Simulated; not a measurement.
# GeSe with one N guest: a line through an energy map, part 2 of 2

One line of a two-coordinate grid on GeSe with one N guest (9 atoms in the cell): place of N9 along a2 is varied, at place of N9 along a1 = 0.167.

DFT PBEsol, scalar-relativistic, plane waves, PAW. The steps go on from the part before.

### 6 Point (2/12, 2/12) of the map's two axes

Contents of input.yaml:

```yaml
crystal:
  lattice:
    - [5.5611473535, 0.0, 0.0]
    - [0.0, -5.5611473535, 0.0]
    - [0.0, 0.0, -5.5611473535]
  atoms:
    - { symbol: Ge, position: [0.0, 0.0, 0.0] }
    - { symbol: Ge, position: [0.5, 0.5, 0.0] }
    - { symbol: Ge, position: [0.5, 0.0, 0.5] }
    - { symbol: Ge, position: [0.0, 0.5, 0.5] }
    - { symbol: Se, position: [0.5, 0.0, 0.0] }
    - { symbol: Se, position: [0.0, 0.5, 0.0] }
    - { symbol: Se, position: [0.0, 0.0, 0.5] }
    - { symbol: Se, position: [0.5, 0.5, 0.5] }
    - { symbol: "N", position: [0.1666666667, -0.2083333333, -0.0416666667] }
basis:
  ecutwfc: 420
kpoints:
  mp_grid: { grid: [4, 4, 4] }
hamiltonian:
  xc: pbesol
  pseudopotentials: { kind: paw, paw: { folder: soft_1 } }
scf:
  occupations: { method: gaussian, width: 0.05 }
output:
  forces: true
  stress: true
  eigenvalues: true
  write_density: true
  write_potential: true
  elf: true
  volumetric_format: npy
```

Started as:

```console
$ dft run input.yaml --threads 4 --pin off --max-ram 8192MiB --backend cpu --events-out ev --progress --plain --runs-dir out
```

What it wrote, shortened:

```text
[...]
SCF converged after 12 iterations
Free energy (F): -39085.390933 eV
[...]
E sigma→0 (E₀):  -39085.386887 eV
Entropy (-TS):   -0.008092 eV (-0.899 meV/atom)
Fermi energy:    10.200303 eV
[...]
--- Forces (eV/Å), atoms counted from 1 ---
  atom   1  Ge   -10.07410213   -12.60886621    -2.55627308
  atom   2  Ge     0.28187058     0.25016290     0.01535169
  atom   3  Ge     0.03812613    -0.02043963     0.02588840
  atom   4  Ge    -0.12348456     0.21978788     0.12733507
  atom   5  Se     2.27434963    -0.72906350    -0.10465345
  atom   6  Se    -0.34016814     1.94016416    -0.22085983
  atom   7  Se    -0.22595226    -0.47231886     0.71847117
  atom   8  Se     0.00279985    -0.09548525    -0.01016610
[...]
--- Stress (GPa, compression-positive) ---
       11.725269       6.966168       0.991524
        6.966169      18.855042       1.686257
        0.991524       1.686256       3.576877
  P = ⅓ Tr σ = 11.3857 GPa (113.857 kbar)
--- Band table (eV; the first three rows and the last of 36) ---
[...]
```

Run time: 21 s. Hardware: 4 threads of Arm Neoverse V1, shared host; peak memory 0.74 GiB.

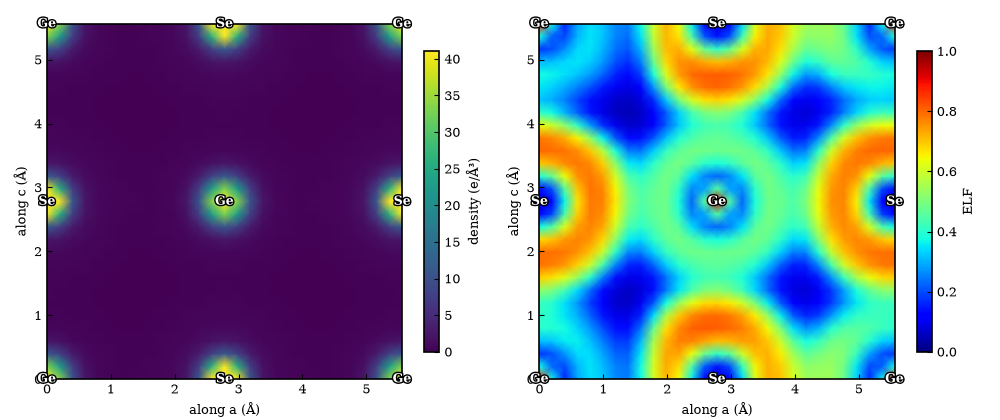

Density (left) and ELF (right) in a lattice plane of the grid's cell (edges 5.56 and 5.56 Å, at 0.000 of the third edge), which holds Ge and Se. Only atoms in the plane are labelled; the density scale stops at 41.06 e/Å³. Both are smooth fields of the valence electrons: close to the nuclei they are not physical.

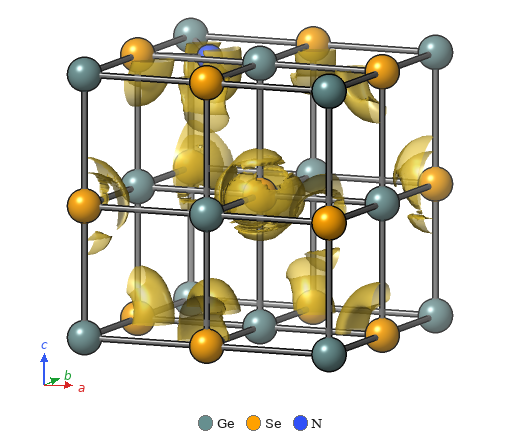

Surface of ELF = 0.77, drawn in one cell.

The highest ELF values outside the cores: 0.89 beside N, off the lines to its neighbours, 0.7 Å from N; 0.83 in the shell around Se, 0.8 Å from Se; 0.82 beside Se, off the lines to its neighbours, 0.9 Å from Se.

### 7 Changing settings: symmetry.detect false, occupations.method tetrahedron, scf.algorithm density_mixing, ecutwfc left out, width left out

input.yaml, as its differences from that of step 6:

```diff
@@ -15,4 +15,3 @@
     - { symbol: "N", position: [0.1666666667, -0.2083333333, -0.0416666667] }
-basis:
-  ecutwfc: 420
+  symmetry: { detect: false }
 kpoints:
@@ -23,10 +22,7 @@
 scf:
-  occupations: { method: gaussian, width: 0.05 }
+  occupations: { method: tetrahedron }
+  algorithm: density_mixing
 output:
   forces: true
+  eigenvalues: true
   stress: true
-  eigenvalues: true
-  write_density: true
-  write_potential: true
-  elf: true
-  volumetric_format: npy
```

Started as:

```console
$ dft run input.yaml --threads 4 --pin off --max-ram 8192MiB --backend cpu --events-out ev --progress --plain --runs-dir out
```

What it wrote, shortened:

```text
Warning: output.forces, output.stress, relax.cell or npt_langevin: where a Kohn–Sham band that disperses or a degenerate level is filled in part under the method tetrahedron, the forces or the stress that this run publishes need not agree with its energy (scf.occupations.method in the [...]
Warning: <dir> the record states the generating functional pbe (its physics header spells it `PBE`), which answers neither for hamiltonian.xc's functional nor for the pbesol family's — results may be inconsistent (PPs are generated against a specific XC)
[...]
Warning: RAYON_NUM_THREADS=4 ignored (pool sized by the plan → 4); use --threads N
band count auto-derived: 76 (N_el = 125.0; filled up to band 63; 75 by the electrons, moments and atoms)
[...]
Pseudopotentials: kind: paw
Pseudopotential: Ge, paw, valence charge 14, recommended cutoff 420 eV (normal), <dir>
Pseudopotential: Se, paw, valence charge 16, recommended cutoff 420 eV (normal), <dir>
Pseudopotential: N, paw, valence charge 5, recommended cutoff 420 eV (normal), <dir>
Functional definition: PBEsol
[...]
Crystal: 9 atoms, lattice volume = 171.986 Å³
[...]
SCF iter  12: F=-39085.402098 eV  HF=-39085.402098 eV  |F-HF|=7.48e-9  |Δ(HF+E_count)|=   8.75e-7  Δρ=4.24e-6  dr2=4.40e-8  ethr=8.00e-11  ⟨swp⟩=8.2  Hψ=12725  notcnv=0
[...]
SCF converged after 12 iterations
Stability not checked: this state was not tested for a lower state beside it, because cold or Methfessel-Paxton smearing, or corrected tetrahedra, fill the levels in a way that the test cannot read (fill_not_monotonic; see scf.lower_state_search)
Free energy (F): -39085.402098 eV
[...]
E sigma→0 (E₀):  -39085.402098 eV
Entropy (-TS):   -0.000631 eV (-0.070 meV/atom)
Fermi energy:    10.206106 eV
[...]
--- Forces (eV/Å), atoms counted from 1 ---
  atom   1  Ge   -10.08981282   -12.60555264    -2.55668219
  atom   2  Ge     0.28106648     0.25939704     0.01409842
  atom   3  Ge     0.03548779    -0.02302456     0.02727146
  atom   4  Ge    -0.11824111     0.21671916     0.11801937
  atom   5  Se     2.25030267    -0.73575053    -0.11595163
  atom   6  Se    -0.35503270     1.97862718    -0.20481151
  atom   7  Se    -0.21460537    -0.47270022     0.72022870
  atom   8  Se     0.00117071    -0.09072602    -0.01070030
[...]
--- Stress (GPa, compression-positive) ---
       11.613422       6.964423       1.001107
        6.964423      18.923036       1.703209
        1.001107       1.703209       3.604930
  P = ⅓ Tr σ = 11.3805 GPa (113.805 kbar)
--- Band table (eV; the first three rows and the last of 36) ---
[...]
```

Run time: 17 s. Hardware: 4 threads of Arm Neoverse V1, shared host; peak memory 0.72 GiB.

```csv
run,ending,energy change,pressure (GPa),gap (eV),force (eV/Å),cycles,time
step 6,converged,0,11.4,0.00,16.34,12,21 s
variant,converged,-1.7 meV/atom (σ→0),11.4,0.00,16.35,12,17 s
```

Changing the use of symmetry, smearing and solver moves the energy by -1.7 meV/atom (σ→0 values).

### 8 Grid point (2/12, 3/12) of the map's two axes

input.yaml, as its differences from that of step 6:

```diff
@@ -14,3 +14,3 @@
     - { symbol: Se, position: [0.5, 0.5, 0.5] }
-    - { symbol: "N", position: [0.1666666667, -0.2083333333, -0.0416666667] }
+    - { symbol: "N", position: [0.1666666667, -0.25, 0.0] }
 basis:
```

Started as:

```console
$ dft run input.yaml --threads 4 --pin off --max-ram 8192MiB --backend cpu --events-out ev --progress --plain --runs-dir out
```

What it wrote, shortened:

```text
[...]
SCF converged after 9 iterations
Free energy (F): -39086.656795 eV
[...]
E sigma→0 (E₀):  -39086.654246 eV
Entropy (-TS):   -0.005098 eV (-0.566 meV/atom)
Fermi energy:    10.078237 eV
[...]
--- Forces (eV/Å), atoms counted from 1 ---
  atom   1  Ge    -2.70063246    -4.81408547     0.00000000
  atom   2  Ge     0.38793346    -0.00213010     0.00000000
  atom   3  Ge     0.03262578     0.02529622     0.00000000
  atom   4  Ge    -0.22554555     0.38407545     0.00000000
  atom   5  Se     2.03859922    -1.14882199     0.00000000
  atom   6  Se    -3.11090598     5.09350448     0.00000000
  atom   7  Se    -0.16192209    -0.34298346     0.00000000
  atom   8  Se    -0.03782924    -0.13199864     0.00000000
[...]
--- Stress (GPa, compression-positive) ---
        8.168720      -2.974674       0.000000
       -2.974673      16.920653       0.000000
        0.000000       0.000000       1.112950
  P = ⅓ Tr σ = 8.7341 GPa (87.341 kbar)
--- Band table (eV; the first three rows and the last of 30) ---
[...]
```

Wall time 16 s (4 threads of Arm Neoverse V1, shared host); peak memory 0.7 GiB.

### 9 The run at (2/12, 4/12) of the map's two axes

input.yaml, as its differences from that of step 8:

```diff
@@ -14,3 +14,3 @@
     - { symbol: Se, position: [0.5, 0.5, 0.5] }
-    - { symbol: "N", position: [0.1666666667, -0.25, 0.0] }
+    - { symbol: "N", position: [0.1666666667, -0.2916666667, 0.0416666667] }
 basis:
```

Started as:

```console
$ dft run input.yaml --threads 4 --pin off --max-ram 8192MiB --backend cpu --events-out ev --progress --plain --runs-dir out
```

What it wrote, shortened:

```text
[...]
SCF converged after 11 iterations
Free energy (F): -39085.853930 eV
[...]
E sigma→0 (E₀):  -39085.852695 eV
Entropy (-TS):   -0.002469 eV (-0.274 meV/atom)
Fermi energy:    10.091503 eV
[...]
--- Forces (eV/Å), atoms counted from 1 ---
  atom   1  Ge     0.31375246    -1.25586692    -0.04595671
  atom   2  Ge     0.42140550    -0.53786015    -0.16751758
  atom   3  Ge     0.00645102     0.01251261    -0.02677766
  atom   4  Ge    -0.30693289     0.41222197    -0.35249541
  atom   5  Se     1.46529493    -1.10134539     0.16952010
  atom   6  Se    -9.86443943    12.25622681     2.55717928
  atom   7  Se    -0.14465674    -0.09487407    -0.22149357
  atom   8  Se    -0.10513191    -0.01591275    -0.00884249
[...]
--- Stress (GPa, compression-positive) ---
       13.122479     -12.480063      -1.209513
      -12.480063      20.438847       2.098549
       -1.209513       2.098549      -0.430321
  P = ⅓ Tr σ = 11.0437 GPa (110.437 kbar)
--- Band table (eV; the first three rows and the last of 36) ---
[...]
```

Wall time 21 s (4 threads of Arm Neoverse V1, shared host); peak memory 0.74 GiB.

### 10 Point (2/12, 5/12) of the map's two axes

input.yaml, as its differences from that of step 9:

```diff
@@ -14,3 +14,3 @@
     - { symbol: Se, position: [0.5, 0.5, 0.5] }
-    - { symbol: "N", position: [0.1666666667, -0.2916666667, 0.0416666667] }
+    - { symbol: "N", position: [0.1666666667, -0.3333333333, 0.0833333333] }
 basis:
```

Started as:

```console
$ dft run input.yaml --threads 4 --pin off --max-ram 8192MiB --backend cpu --events-out ev --progress --plain --runs-dir out
```

What it wrote, shortened:

```text
Warning: <dir> the record states the generating functional pbe (its physics header spells it `PBE`), which answers neither for hamiltonian.xc's functional nor for the pbesol family's — results may be inconsistent (PPs are generated against a specific XC)
[...]
Warning: RAYON_NUM_THREADS=4 ignored (pool sized by the plan → 4); use --threads N
[...]
Pseudopotentials: kind: paw
Pseudopotential: Ge, paw, valence charge 14, recommended cutoff 420 eV (normal), <dir>
Pseudopotential: Se, paw, valence charge 16, recommended cutoff 420 eV (normal), <dir>
Pseudopotential: N, paw, valence charge 5, recommended cutoff 420 eV (normal), <dir>
Functional definition: PBEsol
[...]
Crystal: 9 atoms, lattice volume = 171.986 Å³
Basis set: ecut = 420 eV, 3407 PW (Γ), exchange–correlation on 80×80×80 points (8 copies of the dense FFT grid, shifted against one another)
Bands: 75, of which v1, the nominal top of the filled ones, is band 63 counted from 1 (62 counted from 0)
Symmetry: 2 space group operations
[...]
SCF iter  12: F=-39083.531301 eV  HF=-39083.531301 eV  |F-HF|=2.00e-8  |Δ(HF+E_count)|=   3.42e-8  Δρ=3.40e-6  dr2=3.10e-8  ethr=8.00e-11  ⟨swp⟩=8.0  Hψ=11417  notcnv=0
[...]
SCF converged after 12 iterations
Free energy (F): -39083.531301 eV
[...]
E sigma→0 (E₀):  -39083.529677 eV
Entropy (-TS):   -0.003248 eV (-0.361 meV/atom)
Fermi energy:    10.129582 eV
[...]
--- Forces (eV/Å), atoms counted from 1 ---
  atom   1  Ge     0.79956990    -0.67151273    -0.39996250
  atom   2  Ge     0.67151273    -0.79956990    -0.39996250
  atom   3  Ge     0.01000874    -0.01000874    -0.06270991
  atom   4  Ge    -0.22657085     0.22657085    -0.82159185
  atom   5  Se     0.65457359    -0.65457359     0.27109202
  atom   6  Se   -20.73812549    20.73812549    10.50511798
  atom   7  Se    -0.12023559     0.05947166    -0.16920143
  atom   8  Se    -0.05947166     0.12023559    -0.16920143
[...]
--- Stress (GPa, compression-positive) ---
       21.998145     -19.578734      -7.761605
      -19.578734      21.998145       7.761605
       -7.761605       7.761605       4.206844
  P = ⅓ Tr σ = 16.0677 GPa (160.677 kbar)
--- Band table (eV; the first three rows and the last of 24) ---
[...]
```

Run time: 16 s. Hardware: 4 threads of Arm Neoverse V1, shared host; peak memory 0.67 GiB.

### 11 Point (2/12, 6/12) of the map's two axes

input.yaml, as its differences from that of step 10:

```diff
@@ -14,3 +14,3 @@
     - { symbol: Se, position: [0.5, 0.5, 0.5] }
-    - { symbol: "N", position: [0.1666666667, -0.3333333333, 0.0833333333] }
+    - { symbol: "N", position: [0.1666666667, -0.375, 0.125] }
 basis:
```

Started as:

```console
$ dft run input.yaml --threads 4 --pin off --max-ram 8192MiB --backend cpu --events-out ev --progress --plain --runs-dir out
```

What it wrote, shortened:

```text
Warning: <dir> the record states the generating functional pbe (its physics header spells it `PBE`), which answers neither for hamiltonian.xc's functional nor for the pbesol family's — results may be inconsistent (PPs are generated against a specific XC)
[...]
Warning: RAYON_NUM_THREADS=4 ignored (pool sized by the plan → 4); use --threads N
[...]
Pseudopotentials: kind: paw
Pseudopotential: Ge, paw, valence charge 14, recommended cutoff 420 eV (normal), <dir>
Pseudopotential: Se, paw, valence charge 16, recommended cutoff 420 eV (normal), <dir>
Pseudopotential: N, paw, valence charge 5, recommended cutoff 420 eV (normal), <dir>
Functional definition: PBEsol
[...]
Crystal: 9 atoms, lattice volume = 171.986 Å³
Basis set: ecut = 420 eV, 3407 PW (Γ), exchange–correlation on 80×80×80 points (8 copies of the dense FFT grid, shifted against one another)
Bands: 75, of which v1, the nominal top of the filled ones, is band 63 counted from 1 (62 counted from 0)
Symmetry: 2 space group operations
[...]
SCF iter  12: F=-39082.133678 eV  HF=-39082.133678 eV  |F-HF|=8.51e-9  |Δ(HF+E_count)|=   7.56e-9  Δρ=2.60e-6  dr2=1.75e-8  ethr=8.00e-11  ⟨swp⟩=13.1  Hψ=12856  notcnv=0
[...]
SCF converged after 12 iterations
Free energy (F): -39082.133678 eV
[...]
E sigma→0 (E₀):  -39082.129521 eV
Entropy (-TS):   -0.008314 eV (-0.924 meV/atom)
Fermi energy:    10.122073 eV
[...]
--- Forces (eV/Å), atoms counted from 1 ---
  atom   1  Ge     0.21142373    -0.92646430    -0.25816997
  atom   2  Ge     0.83914268    -0.64793299    -0.64793299
  atom   3  Ge     0.03066079    -0.04421635    -0.04421635
  atom   4  Ge     0.21142373    -0.25816997    -0.92646430
  atom   5  Se     0.14738852    -0.42159738     0.22273256
  atom   6  Se   -26.85386917    20.10736280    20.10736280
  atom   7  Se    -0.12952758     0.01922617     0.01922617
  atom   8  Se     0.14738852     0.22273256    -0.42159738
[...]
--- Stress (GPa, compression-positive) ---
       27.304491     -17.232691     -17.232691
      -17.232691      14.422898      11.350413
      -17.232691      11.350413      14.422898
  P = ⅓ Tr σ = 18.7168 GPa (187.168 kbar)
--- Band table (eV; the first three rows and the last of 24) ---
[...]
```

It took 14 s on 4 threads of Arm Neoverse V1, shared host; peak memory 0.67 GiB.

### 12 A run with other settings

input.yaml, as its differences from that of step 11:

```diff
@@ -24,9 +24,7 @@
   occupations: { method: gaussian, width: 0.05 }
+  max_iter: 100
 output:
   forces: true
+  eigenvalues: true
   stress: true
-  eigenvalues: true
-  write_density: true
-  write_potential: true
-  elf: true
-  volumetric_format: npy
+total_charge: -6
```

Started as:

```console
$ dft run input.yaml --threads 4 --pin off --max-ram 8192MiB --backend cpu --events-out ev --progress --plain --runs-dir out
```

What it wrote, shortened:

```text
Warning: <dir> the record states the generating functional pbe (its physics header spells it `PBE`), which answers neither for hamiltonian.xc's functional nor for the pbesol family's — results may be inconsistent (PPs are generated against a specific XC)
[...]
Warning: RAYON_NUM_THREADS=4 ignored (pool sized by the plan → 4); use --threads N
[...]
Pseudopotentials: kind: paw
Pseudopotential: Ge, paw, valence charge 14, recommended cutoff 420 eV (normal), <dir>
Pseudopotential: Se, paw, valence charge 16, recommended cutoff 420 eV (normal), <dir>
Pseudopotential: N, paw, valence charge 5, recommended cutoff 420 eV (normal), <dir>
Functional definition: PBEsol
[...]
Crystal: 9 atoms, lattice volume = 171.986 Å³
Basis set: ecut = 420 eV, 3407 PW (Γ), exchange–correlation on 80×80×80 points (8 copies of the dense FFT grid, shifted against one another)
Bands: 79, of which v1, the nominal top of the filled ones, is band 66 counted from 1 (65 counted from 0)
Symmetry: 2 space group operations
[...]
SCF iter  13: F=-39015.365850 eV  HF=-39015.365850 eV  |F-HF|=9.58e-9  |Δ(HF+E_count)|=   5.36e-8  Δρ=2.02e-6  dr2=1.20e-8  ethr=4.35e-11  ⟨swp⟩=4.0  Hψ=6037  notcnv=0
[...]
SCF converged after 13 iterations
Free energy (F): -39015.365850 eV
[...]
E sigma→0 (E₀):  -39015.363449 eV
Entropy (-TS):   -0.004803 eV (-0.534 meV/atom)
Fermi energy:    11.753580 eV
[...]
--- Forces (eV/Å), atoms counted from 1 ---
  atom   1  Ge     0.04551379    -0.86527435    -0.11562229
  atom   2  Ge     0.44480031    -0.47365897    -0.47365897
  atom   3  Ge    -0.03178967     0.01621753     0.01621753
  atom   4  Ge     0.04551379    -0.11562229    -0.86527435
  atom   5  Se     0.18187915    -0.20891276     0.11317852
  atom   6  Se   -26.71839849    19.81010275    19.81010275
  atom   7  Se    -0.06630306    -0.06732017    -0.06732017
  atom   8  Se     0.18187915     0.11317852    -0.20891276
[...]
--- Stress (GPa, compression-positive) ---
       29.945050     -15.947106     -15.947106
      -15.947106      18.254725      10.484032
      -15.947106      10.484032      18.254725
  P = ⅓ Tr σ = 22.1515 GPa (221.515 kbar)
--- Band table (eV; the first three rows and the last of 24) ---
[...]
```

Run time: 14 s. Hardware: 4 threads of Arm Neoverse V1, shared host; peak memory 0.67 GiB.

### 13 Checking the result

This run ends as converged, with warnings (pseudo functional mismatch). Its log warns: «<dir> the record states the generating functional pbe (its physics header spells it `PBE`) ...»

The suspect setting: total_charge is -6. With this charge the calculation describes a differently charged system.

The way back: delete total_charge (the default then holds).

```csv
run,ending,energy change,pressure (GPa),gap (eV),force (eV/Å),cycles,time
step 11,converged,-,18.7,0.00,39.11,12,14 s
altered,converged,not comparable,22.2,0.00,38.71,13,14 s
```

Total energies don't compare across a change of charge; the pressure goes from 18.7 to 22.2 GPa and the largest force goes from 39.11 to 38.71 eV/Å. A charged periodic cell is neutralised by a uniform background, so its energy and pressure also depend on the cell's size.

### 14 Results

This closing draws on all 2 parts.

```
place of N9 along a2  step  energy (eV)  slope (eV per unit fraction)  pressure (GPa)  largest force on an atom (eV/Å)
               0.000     3          5.1                           0.0            18.6                             37.9
               0.083     5          3.8                         −28.7            16.2                             30.9
               0.167     6          1.3                         −26.4            11.4                             16.3
               0.250     8          0.0                          −2.6             8.7                              6.0
               0.333     9          0.8                          21.6            11.0                             15.9
               0.417    10          3.1                          28.5            16.1                             31.2
               0.500    11          4.5                           0.0            18.7                             39.1
               0.583     –          3.1                         −28.5            16.1                             31.2
               0.667     –          0.8                         −21.6            11.0                             15.9
               0.750     –          0.0                           2.6             8.7                              6.0
               0.833     –          1.3                          26.4            11.4                             16.3
               0.917     –          3.8                          28.7            16.2                             30.9
```

Energies count from the lowest point of the line. Rows without a step come from runs not printed here or follow by symmetry. Slopes come from the forces (and the stress, where the cell changes), not from differences of energies.

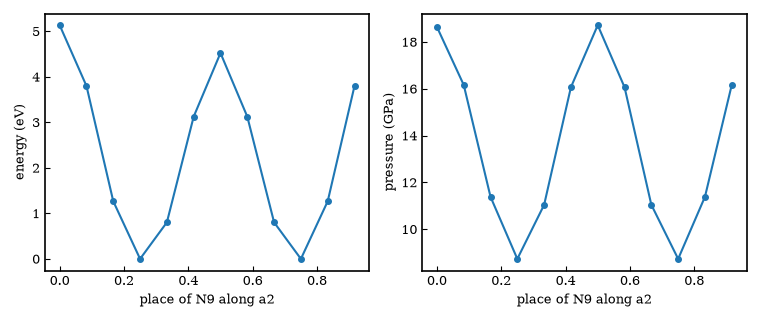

Energy and pressure along the line.

```csv
run,outcome
"step 4, run with occupations.width 0.025, ecutwfc left out (against step 3)",0.0 meV/atom
"step 7, run with symmetry.detect false, occupations.method tetrahedron, scf.algorithm density_mixing, ecutwfc left out, width left out (against step 6)",-1.7 meV/atom
"step 12, run with total_charge -6 (against step 11)","converged, 13 SCF cycles; not a sound result"
```

What this shows: Along the line the energy is lowest at 0.250. The line crosses 2 dips, all of one depth. The highest point computed, at 0.000, lies 5.1 eV above the lowest. This is one cut through a surface in two coordinates; the map's lowest point lies off it. The host is rigid and the atom is kept to this plane, so wells and barriers of the map are not those of diffusion. Spin polarisation is off in the runs that give these values; a magnetic solution could lie lower. Where forces pass 15 eV/Å atoms stand far too close, the PAW spheres overlap strongly and those numbers are rough.
